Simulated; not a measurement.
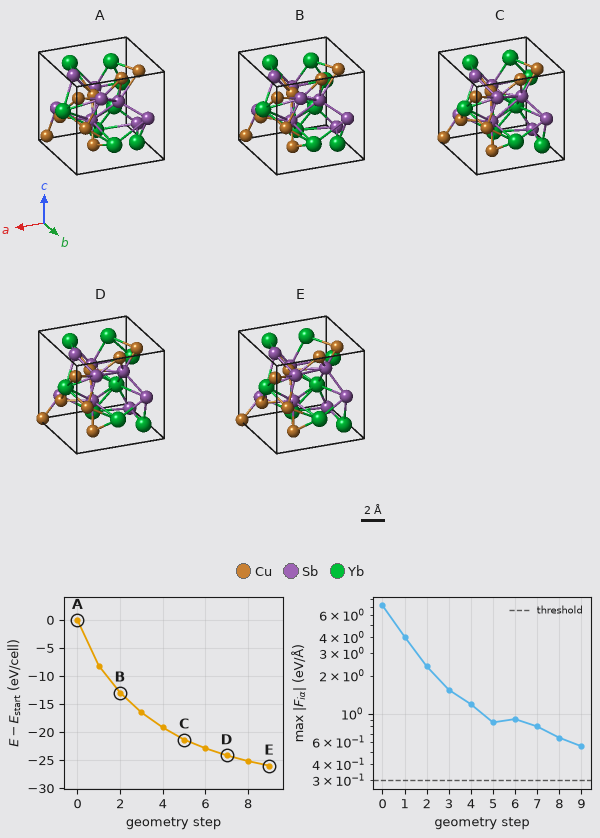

Frames of a relaxation of an amorphous cell of composition YbCuSb (coarse preliminary run), marked on the history of the run. The picture is a ball-and-stick view of the cell of the calculation, seen from a free direction.

These are results of an electronic-structure code, DFT PBE, scalar-relativistic, plane waves, PAW, not measurements. (plane-wave cutoff 420 eV; k-point mesh 1 × 1 × 1; occupations gaussian; smearing width 0.1 eV; no spin polarisation; atoms relaxed in a fixed cell; force threshold 0.3 eV/Å; at most 10 steps)

Question: Describe the path.

Answer: The relaxation stopped without meeting its thresholds, so the last structure isn't shown to be converged. It used up its limit of 10 steps. After 9 geometry steps the energy has fallen by 25.953 eV per cell of the calculation. Largest force component: 7.1 eV/Å at the start, 0.56 eV/Å at the end. The atom that moves furthest is a Sb atom (1.31 Å roughly along [−1 0 2]). By element the largest moves are Sb 1.31 Å, Yb 1.10 Å, Cu 1.01 Å. The cell doesn't change. Among the contacts that change: Sb–Yb 5.127 → 3.446 Å, Sb–Yb 2.429 → 3.919 Å, Sb–Yb 4.537 → 3.255 Å, Cu–Yb 4.021 → 2.841 Å. New near contacts form: Cu–Cu (3.41 → 2.53 Å), Cu–Sb (3.69 → 2.73 Å), Cu–Sb (3.73 → 2.81 Å), Cu–Sb (3.76 → 2.67 Å). Near contacts open: Yb–Yb (2.71 → 3.60 Å), Yb–Yb (2.79 → 3.75 Å). Bond angles that change, for instance: Sb–Cu–Yb 148.8° → 75.9°, Cu–Yb–Sb 168.1° → 108.6°, Cu–Sb–Yb 74.3° → 129.8°. From step 0 to 2: a Yb atom moves most (0.38 Å), energy −12.935 eV per cell of the calculation. From step 2 to 5: Sb and Yb atoms move most (0.54 Å), energy −8.371 eV per cell of the calculation. From step 5 to 7: a Cu atom moves most (0.39 Å), energy −2.812 eV per cell of the calculation. From step 7 to 9: a Sb atom moves most (0.39 Å), energy −1.835 eV per cell of the calculation.

| step | E − E(0), meV/atom | largest force component, eV/Å |
| --- | --- | --- |
| 0 | 0.00 | 7.1318 |
| 1 | -339.08 | 4.0488 |
| 2 | -538.98 | 2.3678 |
| 3 | -686.29 | 1.5472 |
| 4 | -797.51 | 1.1912 |
| 5 | -887.76 | 0.8562 |
| 6 | -951.95 | 0.9093 |
| 7 | -1004.91 | 0.7955 |
| 8 | -1047.34 | 0.6488 |
| 9 | -1081.39 | 0.5558 |

Limits of the set-up: the periodic images lie only 8.3 Å apart, so the values are limited by the cell's size; 4f states are treated without a Hubbard U.

The PBE relaxation behind this (24 atoms in its input) lasted 72 s of wall time on 8 threads of Arm Neoverse V1, with a peak memory of 0.93 GiB. The command was `dft run input.yaml --threads 8 --pin off --max-ram 14336MiB --backend cpu --events-out ev --progress --plain --runs-dir out`. The host was shared with other jobs. The program was a development build.
